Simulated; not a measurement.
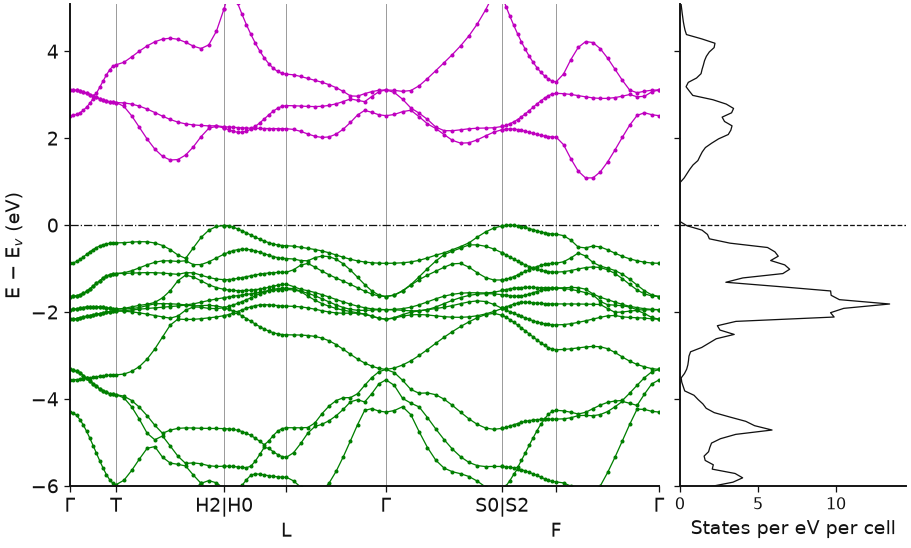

Band structure and density of states. Energies are counted from the top of the valence band.

> Which of these calculations gave it?
A. Si7Ni8, space group P1, 15 atoms in the cell; PBE, no spin polarisation
B. CuRhO2, space group R-3m, 4 atoms in the cell; r2SCAN
C. Zn5Cd2S8, space group P1, 15 atoms in the cell; PBE

B. The material is gapped. The gap along this path is 1.09 eV and indirect, from the valence-band top between S2 and F to the conduction-band bottom between F and Γ; the smallest direct gap is 1.57 eV, between F and Γ. Points of the k mesh off the path narrow it to 1.00 eV. The top valence band spans 0.9 eV and the lowest conduction band 1.9 eV. The direct gaps are 3.23 eV at T, 2.69 eV at L and 3.40 eV at Γ. A rhombohedral lattice: the path Γ–T–H2|H0–L–Γ–S0|S2–F–Γ runs through the special points of its Brillouin zone.

DFT r2SCAN, scalar-relativistic, plane waves, PAW, no spin polarisation, 12×12×12 k mesh.

Wall times: PBE single point (2 runs, 15 atoms), 92 s to 2 min each on 4 threads; r2SCAN single point (4 atoms), 2 min on one thread. They ran on AMD EPYC 7R43 (Zen 3) or Arm Neoverse V2. This isn't a like-for-like benchmark. The hosts were shared with other jobs. The program was a development build.
